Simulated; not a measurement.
Run report: AlRu, single-point calculation

System: AlRu (2 atoms in the cell).
Method: DFT PBE, scalar-relativistic, plane waves, PAW, no spin polarisation.

The structure derives from an entry of the Crystallography Open Database. It belongs to a series of runs on one base structure; here: ratio of the length along [111] to the lengths across it x 1.41, volume and fractional coordinates fixed.

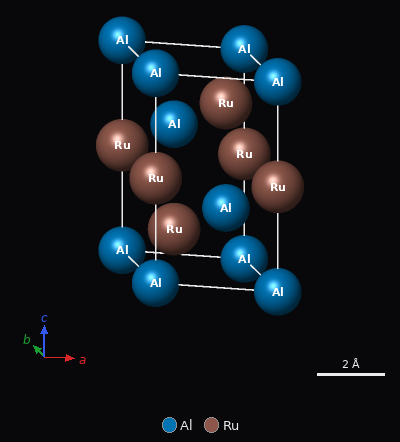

Figure 1. The input geometry (spheres-only view of the cell 3 times as large as that of the calculation, set on its symmetry axes, seen slightly off an axis). An atom can appear more than once, as a periodic image.

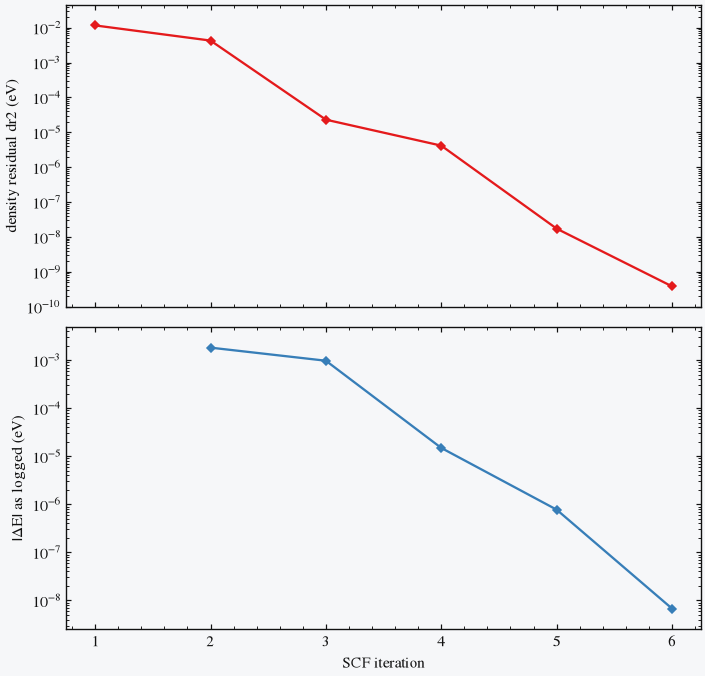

Figure 2. Convergence of the self-consistent field: density residual dr2 and size of the energy change against the SCF iteration. The residual falls at every step.

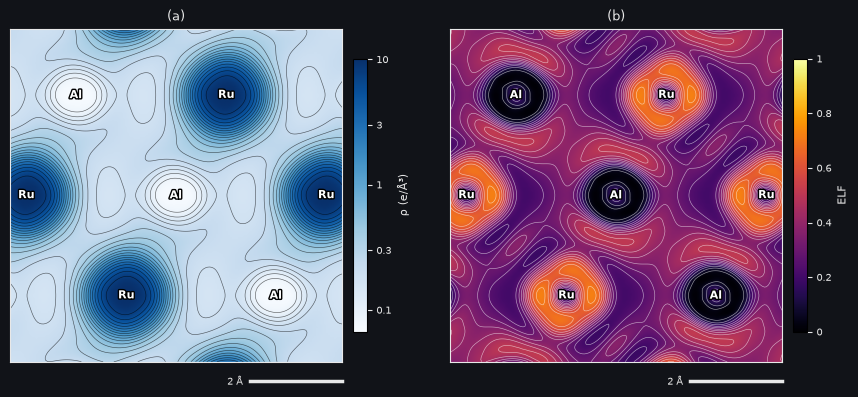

Figure 3. (a) valence electron density; (b) ELF on the (110) plane of the conventional cell. Atoms in the plane: Al and Ru. Al–Ru (2.43 Å): ρ is about 0.46 e/Å³ halfway; the ELF is about 0.40 at the midpoint; no localised pair between them. Away from the nuclei the density in this plane falls to 0.16 e/Å³ at its lowest. The strong features right at Ru lie inside the PAW spheres (semicore, d or f shells) and say nothing about bonding. The fields are those of the smooth PAW valence density.

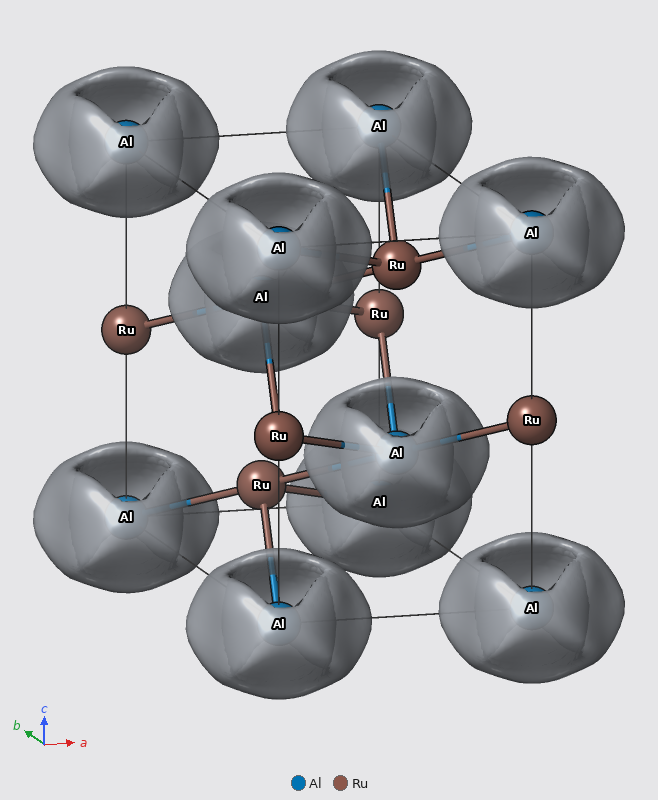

Figure 4. Isosurface of the ELF at 0.45 (grey), seen at an oblique angle. Core shells and regions of very low density are left out. Sticks mark near contacts. The outline is the cell set on symmetry axes. Along the contacts the grid gives the following. Al–Ru (2.43 Å): the ELF is about 0.40 at the midpoint (no shared electron pair).

These pictures come from the run below.

## The input
```yaml
crystal:
  lattice:
    - [3.0324730129, 0.3646081922, 0.3646081922]
    - [0.3646081922, 3.0324730129, 0.3646081922]
    - [0.3646081922, 0.3646081922, 3.0324730129]
  atoms:
    - { symbol: Al, position: [0.0, 0.0, 0.0] }
    - { symbol: Ru, position: [0.5, 0.5, 0.5] }
basis:
  ecutwfc: 420
kpoints:
  mp_grid: { grid: [18, 18, 18] }
hamiltonian:
  xc: pbe
scf:
  occupations: { method: gaussian, width: 0.15 }
output:
  forces: true
  stress: true
  eigenvalues: true
  write_density: true
  write_potential: true
  elf: true
  volumetric_format: npy
```

Command:
```bash
dft run input.yaml --threads 1 --pin off --max-ram 2560MiB --backend cpu --events-out ev --progress --plain --runs-dir out
```

## Output
```
Engine: dft, x86_64-unknown-linux-gnu
Pseudopotentials: kind: paw
Pseudopotential: Al, paw, valence charge 3, recommended cutoff 420 eV (normal), Al.paw
Pseudopotential: Ru, paw, valence charge 16, recommended cutoff 420 eV (normal), Ru.paw
Functional definition: PBE
  parameter kappa = 0.804
  parameter beta = 0.06672455060314922
  exchange = pbe_x(kappa = kappa, mu = beta*pi^2/3)
  correlation = pbe_c(beta = beta)
Crystal: 2 atoms, lattice volume = 26.774 Å³
Basis set: ecut = 420 eV, 523 PW (Γ), exchange–correlation on 48×48×48 points (8 copies of the dense FFT grid, shifted against one another)
Bands: 14, of which v1, the nominal top of the filled ones, is band 10 counted from 1 (9 counted from 0)
Symmetry: 12 space group operations
Space group: R-3m (ITA 166), of the structure as read, at distance tolerance 3.0e-5 Å
k-points: 580 of 5832
Non-local potential: Al, projectors of the file, l = 0: 2, l = 1: 2, l = 2: 1
Non-local potential: Ru, projectors of the file, l = 0: 3, l = 1: 2, l = 2: 2, l = 3: 1
PAW form: soft (Blöchl's): semilocal exchange-correlation on the pseudo side does not see the compensation charge
PAW one-centre angular grid: Al, 110 points (default); XC on 64 Gauss nodes
PAW one-centre angular grid: Ru, 590 points (default); XC on 64 Gauss nodes
Initial density: superposition of atomic densities (neutral atoms: chi_scale 0, normalization atom), corrected by the library's trained network
Initial wavefunctions: pseudopotential atomic-orbital guess
Functional: x = pbe(κ = 0.804, μ = 0.2195149727645171), c = pbe(β = 0.06672455060314922)
SCF iter   1: F=—  HF=-6416.538599 eV  |F-HF|=—  |Δ(HF+E_count)|=         —  Δρ=8.29e-3  dr2=1.16e-2  ethr=1.77e-3  ⟨swp⟩=5.0  Hψ=42864  notcnv=0
preconditioner: auto → none  [metal: Δε(μ)=0.010 eV  Ē_g=8.907 eV  σ=0.150 eV  W_gap=0.04  n_scr=6 (ndim 8)  ℏωp=23.8 eV  f_vac=0.000  D(μ)=1.34/eV (n_scr^D=14)  sad-step TF]
SCF iter   2: F=—  HF=-6416.536775 eV  |F-HF|=—  |Δ(HF+E_count)|=   1.82e-3  Δρ=4.45e-3  dr2=4.27e-3  ethr=6.12e-5  ⟨swp⟩=1.3  Hψ=12910  notcnv=0
SCF iter   3: F=—  HF=-6416.535803 eV  |F-HF|=—  |Δ(HF+E_count)|=   9.72e-4  Δρ=4.21e-4  dr2=2.31e-5  ethr=2.25e-5  ⟨swp⟩=2.3  Hψ=12365  notcnv=0
SCF iter   4: F=—  HF=-6416.535788 eV  |F-HF|=—  |Δ(HF+E_count)|=   1.49e-5  Δρ=1.38e-4  dr2=4.16e-6  ethr=1.22e-7  ⟨swp⟩=2.5  Hψ=13620  notcnv=0
iter 5 did not close the SCF: its close was put off for the readings that it lacked (scf_convergence_deferred on its scf_iter line)
SCF iter   5: F=-6416.535787 eV  HF=-6416.535787 eV  |F-HF|=6.23e-9  |Δ(HF+E_count)|=   7.74e-7  Δρ=1.72e-5  dr2=1.74e-8  ethr=2.19e-8  ⟨swp⟩=2.4  Hψ=11603  notcnv=0
SCF iter   6: F=-6416.535787 eV  HF=-6416.535787 eV  |F-HF|=2.18e-10  |Δ(HF+E_count)|=   6.78e-9  Δρ=2.01e-6  dr2=3.86e-10  ethr=9.17e-11  ⟨swp⟩=5.5  Hψ=44258  notcnv=0
SCF 1 converged in 6 iterations: F = -6416.535787 eV  dr2 = 3.86e-10
  greatest PAW one-centre occupation: 0.999 electrons in one spin orbital (limit 2), on the Ru atom at site 1 (counted from 0), in its partial waves of l = 0
SCF converged after 6 iterations
Free energy (F): -6416.535787 eV
Harris-Foulkes:  -6416.535787 eV  (|F-HF|=2.18e-10)
Internal energy: -6416.519888 eV  (E = F + TS)
E sigma→0 (E₀):  -6416.527838 eV
Entropy (-TS):   -0.015899 eV (-7.949 meV/atom)
Fermi energy:    16.059113 eV
--- Per-component energies (eV) ---
  E_band       = -120.179736
  E_kinetic    = 546.869655
  E_local      = -1798.553306  (includes V_loc(G=0)·N_el)
  E_nonlocal   = 356.926445
  E_hartree    = 637.172676
  E_xc         = -232.883185
  E_vxc        = -271.529941  (∫ρ·V_xc dr)
  E_paw        = -3930.227677  (= ΣΔE_a)
  E_vpaw       = -228.238412  (= ΣTr[D̂ρ^β])
  E_aug_tail   = -0.000174  (compensation charges beyond the density's cutoff)
  E_ewald      = -1995.824322
  E_smearing   = -0.015899  (= −TS)
  E_closure    = 0.000000  (closes the sum)
  Σ components = -6416.535787   (vs F -6416.535787, Δ=0.00e0)
--- Forces (eV/Å), atoms counted from 1 ---
  atom   1  Al    -0.00000000     0.00000000    -0.00000000
  atom   2  Ru     0.00000000     0.00000000     0.00000000
  max |Σ_I F_I| component: 5.89e-29 eV/Å
--- Stress (GPa, compression-positive) ---
       16.852169     -11.265887     -11.265887
      -11.265887      16.852169     -11.265887
      -11.265887     -11.265887      16.852169
  P = ⅓ Tr σ = 16.8522 GPa (168.522 kbar)
--- Band table (eV; the first three rows and the last of 580) ---
  k-point 0: bands = ["-55.5986", "-25.6581", "-25.6581", "-25.5226", "6.5209", "12.8964", "12.8964", "15.1366", "15.1366", "16.0289", "22.4386", "22.4386", "23.4178", "28.5474"]
  k-point 1: bands = ["-55.5982", "-25.6611", "-25.6579", "-25.5246", "6.5839", "12.9019", "12.9129", "15.0867", "15.1264", "16.0131", "22.2514", "22.5605", "23.4554", "28.3685"]
  k-point 2: bands = ["-55.5972", "-25.6703", "-25.6573", "-25.5299", "6.7709", "12.9075", "12.9570", "14.9564", "15.1011", "15.9752", "21.7026", "22.9047", "23.6247", "27.8946"]
  k-point 579: bands = ["-55.5664", "-25.7419", "-25.7419", "-25.7316", "10.8689", "12.0005", "12.0005", "15.0321", "17.0779", "17.0779", "20.8710", "21.6140", "22.4534", "22.4534"]
```

## Key numbers

```csv
quantity,value
outcome,converged
space group (tolerance 0.01 Å),R-3m (166)
electrons treated,19
free energy,−6416.5358 eV
Fermi energy,16.059 eV
gap on the k-point mesh,none (metallic)
pressure,16.85 GPa
largest force (length of the vector),under 0.001 eV/Å
hardware,"1 thread of Intel Xeon (Sapphire Rapids), 32 GiB of memory available, shared host"
wall time,9.2 s
peak memory,0.52 GiB
```

## Notes

The cell is under a pressure of 16.9 GPa at this level, so it is not at its volume of zero pressure.
